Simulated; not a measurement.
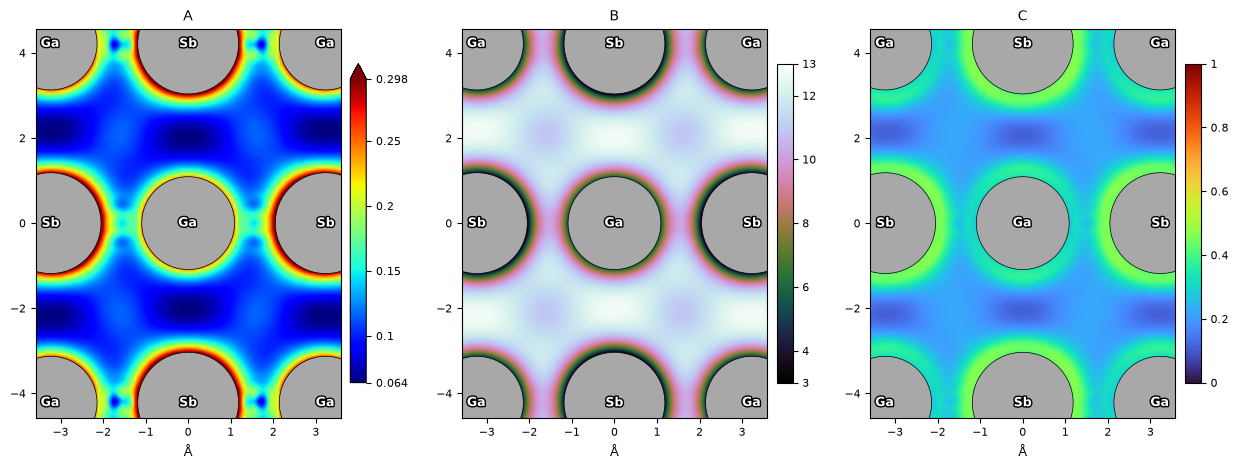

Ga$_{3}$Sb: 3 fields on the (110) plane of the calculation cell, with unlabelled colour scales. Grey discs cover the atomic cores.

Space group I4/mmm; a cell that goes back to a database of computed crystals (as listed there, or changed since), not necessarily the ambient phase.

These are results of DFT PBE, scalar-relativistic, plane waves, PAW, not measurements.

```
Ga Sb
1.0
     2.28567   -2.28567   -4.22032
     2.28567   -2.28567    4.22032
    -4.57133   -4.57133    0.00000
Ga Sb
6 2
Direct
  0.00000 0.50000 0.25000
  0.50000 0.00000 0.75000
  0.50000 0.00000 0.25000
  0.00000 0.50000 0.75000
  0.00000 0.00000 0.50000
  0.50000 0.50000 0.00000
  0.50000 0.50000 0.50000
  0.00000 0.00000 0.00000
```

Q: Match the panels to the quantities (electron localisation function, electrostatic potential energy of an electron and valence pseudo-density).

A: Panel A: valence pseudo-density. Panel B: electrostatic potential energy of an electron (low next to the atoms, rising into the space between them). Panel C: electron localisation function. From the grid: Ga–Sb (3.23 Å): the density is about 0.12 e/Å³ at the midpoint; the ELF is about 0.30 at the midpoint; no shared electron pair shows on this line.

Timing: the PBE single point behind this (8 atoms in its input) took 19 s of wall time on 2 threads of Intel Xeon 6975P-C (Granite Rapids), with a peak memory of 0.94 GiB. Command: `dft run input.yaml --threads 2 --pin off --max-ram 5120MiB --backend cpu --events-out ev --progress --plain --runs-dir out`. The host was shared, so the time is rough. The program was a development build.
